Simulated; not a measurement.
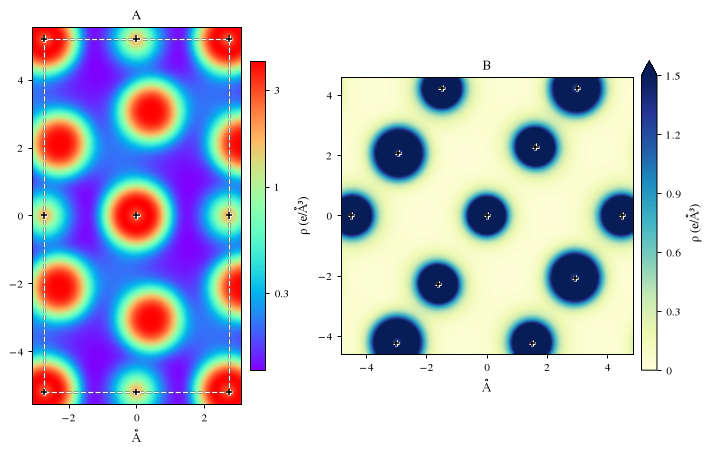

The valence electron density of 2 systems, each on a plane through atoms (crosses mark nuclei in the plane).

These are results of DFT PBE, scalar-relativistic, plane waves, PAW, not measurements.

System 1: Sr₁₅O₁₇ (cell charge +2, with a compensating background) (cell with a defect), the (100) plane of the calculation cell. 

```yaml
crystal:
  lattice:
    - [-5.19490, 5.19490, 5.19490]
    - [5.19490, -5.19490, 5.19490]
    - [5.19490, 5.19490, -5.19490]
  atoms:
    - { symbol: O, position: [0.50000, 0.75000, 0.25000] }
    - { symbol: Sr, position: [0.50000, 0.99501, 0.00499] }
    - { symbol: Sr, position: [0.50000, 0.25000, 0.75000] }
    - { symbol: Sr, position: [0.74501, 0.50499, 0.25000] }
    - { symbol: Sr, position: [0.50000, 0.50499, 0.49501] }
    - { symbol: Sr, position: [0.74501, 0.75000, 0.00499] }
    - { symbol: Sr, position: [0.74501, 0.99501, 0.74002] }
    - { symbol: Sr, position: [0.00000, 0.25000, 0.25000] }
    - { symbol: Sr, position: [0.74501, 0.24002, 0.49501] }
    - { symbol: Sr, position: [0.00998, 0.50499, 0.00499] }
    - { symbol: Sr, position: [0.00000, 0.75000, 0.75000] }
    - { symbol: Sr, position: [0.25499, 0.99501, 0.25000] }
    - { symbol: Sr, position: [0.99002, 0.99501, 0.49501] }
    - { symbol: Sr, position: [0.25499, 0.25998, 0.00499] }
    - { symbol: Sr, position: [0.25499, 0.50499, 0.75998] }
    - { symbol: Sr, position: [0.25499, 0.75000, 0.49501] }
    - { symbol: O, position: [0.50000, 0.48035, 0.98035] }
    - { symbol: O, position: [0.50000, 0.75000, 0.75000] }
    - { symbol: O, position: [0.50000, 0.01965, 0.51965] }
    - { symbol: O, position: [0.75000, 0.25000, 0.00000] }
    - { symbol: O, position: [0.50000, 0.25000, 0.25000] }
    - { symbol: O, position: [0.75000, 0.50000, 0.75000] }
    - { symbol: O, position: [0.76965, 0.75000, 0.51965] }
    - { symbol: O, position: [0.00000, 0.00000, 0.00000] }
    - { symbol: O, position: [0.76965, 0.01965, 0.25000] }
    - { symbol: O, position: [0.00000, 0.25000, 0.75000] }
    - { symbol: O, position: [0.00000, 0.50000, 0.50000] }
    - { symbol: O, position: [0.23035, 0.75000, 0.98035] }
    - { symbol: O, position: [0.00000, 0.75000, 0.25000] }
    - { symbol: O, position: [0.25000, 0.00000, 0.75000] }
    - { symbol: O, position: [0.25000, 0.25000, 0.50000] }
    - { symbol: O, position: [0.23035, 0.48035, 0.25000] }
```

System 2: Zr₆H, the (011̄) plane of the conventional cell. Space group I222; a cell that goes back to a database of computed crystals (as listed there, or changed since), not necessarily the ambient phase; computed without spin polarisation.

```
CELL_PARAMETERS angstrom
-5.46620 0.00000 0.00000
0.00000 0.00000 -6.22578
0.00000 -8.34749 0.00000
ATOMIC_POSITIONS crystal
Zr 0.50000 0.00000 0.50000
Zr 0.00000 0.50000 0.00000
Zr 0.50000 0.50000 0.50000
Zr 0.00000 0.00000 0.00000
Zr 0.92160 0.74719 0.67746
Zr 0.42160 0.24719 0.17746
Zr 0.57840 0.75281 0.17746
Zr 0.07840 0.25281 0.67746
Zr 0.57840 0.24719 0.82254
Zr 0.07840 0.74719 0.32254
Zr 0.42160 0.75281 0.82254
Zr 0.92160 0.25281 0.32254
H 0.50000 0.50000 0.00000
H 0.00000 0.00000 0.50000
```

Which map belongs to which system?

Panel A is system 2, Zr₆H: the plane holds Zr and H. Panel B is system 1, Sr₁₅O₁₇: the plane holds O and Sr. Sr–O (2.39 Å): the density is about 0.34 e/Å³ at the midpoint.

Wall time of the runs: PBE relaxation (32 atoms), 19 s on 4 threads of Intel Xeon Platinum 8488C (Sapphire Rapids); PBE cell relaxation (7 atoms), 78 s on 2 threads of Intel Xeon Platinum 8375C (Ice Lake). Launch command of the longer: `dft run input.yaml --threads 2 --pin off --max-ram 5120MiB --backend cpu --events-out ev --progress --plain --runs-dir out`. Each time covers all that its run computed. The hosts were shared, and the program was a development build.
